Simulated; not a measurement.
Cell and atoms:

```yaml
crystal:
  lattice:
    - [5.00912, 0.00000, 0.00000]
    - [-2.50456, 4.33802, 0.00000]
    - [0.00000, 0.00000, 4.04026]
  atoms:
    - { symbol: Al, position: [0.66667, 0.33333, 0.25000] }
    - { symbol: Al, position: [0.33333, 0.66667, 0.75000] }
    - { symbol: Ni, position: [0.32852, 0.16426, 0.75000] }
    - { symbol: Ni, position: [0.83574, 0.16426, 0.75000] }
    - { symbol: Ni, position: [0.83574, 0.67148, 0.75000] }
    - { symbol: Ni, position: [0.67148, 0.83574, 0.25000] }
    - { symbol: Ni, position: [0.16426, 0.83574, 0.25000] }
    - { symbol: Ni, position: [0.16426, 0.32852, 0.25000] }
```

**Give a crystallographic description of this input.**

The compound is AlNi$_{3}$. Space group P6_3/mmc (No. 194), lattice primitive hexagonal. The cell comprises 2 formula units: 2 Al, 6 Ni. About every Al there are twelve Ni in an anticuboctahedral arrangement at 2.50 Å. Each Ni atom is coordinated by eight Ni and four Al in an anticuboctahedral arrangement (2.47 to 2.54 Å to Ni, 2.50 Å to Al). The bonds build a three-dimensional framework.

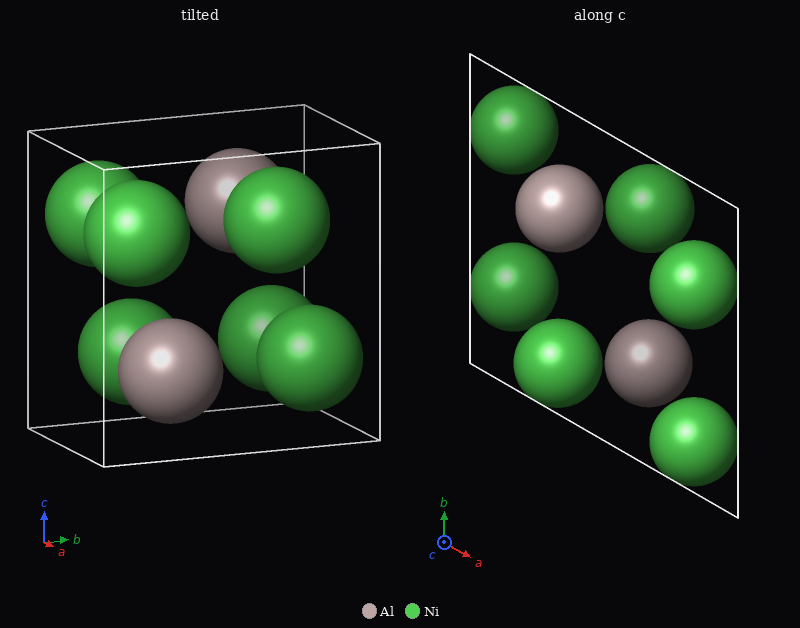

An orthographic spheres-only view of the structure, slightly off an axis and along the c axis. The lines enclose the conventional unit cell; boundary atoms appear with their images. Colours: aluminium light grey, nickel green.

Its origin is a structure listed in the Materials Project. Earlier steps of the study may have refined or changed the cell and positions. An electronic-structure calculation with the program was run on it.

Run time: the r2SCAN single point behind this (8 atoms in its input) took 82 s (wall time) on one thread of Intel Xeon Platinum 8259CL (Skylake/Cascade Lake), with a peak memory of 0.77 GiB. Launch command: `dft run input.yaml --threads 1 --pin off --max-ram 3072MiB --backend cpu --events-out ev --progress --plain --runs-dir out`. The host was shared, and the program was a development build.
